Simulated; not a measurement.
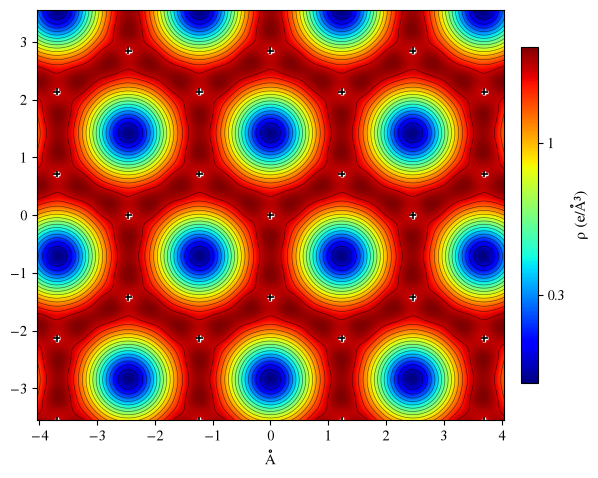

The valence charge density (pseudo) on a plane through atoms (crosses mark nuclei in the plane).

Theory: DFT PBE+D3(BJ), scalar-relativistic, plane waves, PAW.

Candidates:
A. C, a = 2.47 Å, b = 2.47 Å, c = 10.05 Å, α = 90.00°, β = 90.00°, γ = 120.00°. Space group R-3m.
B. Te2W (slab), a = 3.51 Å, b = 3.51 Å, c = 32.00 Å, α = 90.00°, β = 90.00°, γ = 120.00°. 

Question: Which system is this?

Answer: Candidate A: C on the (001) plane of the conventional cell, which holds C. C–C (1.42 Å): the density is about 2 e/Å³ at the midpoint.

Of two timed runs behind this, the shorter took 23 s of wall time and the longer 94 s, on one thread of Arm Neoverse V2 or Intel Xeon Platinum 8375C (Ice Lake). Shared hosts; development build.
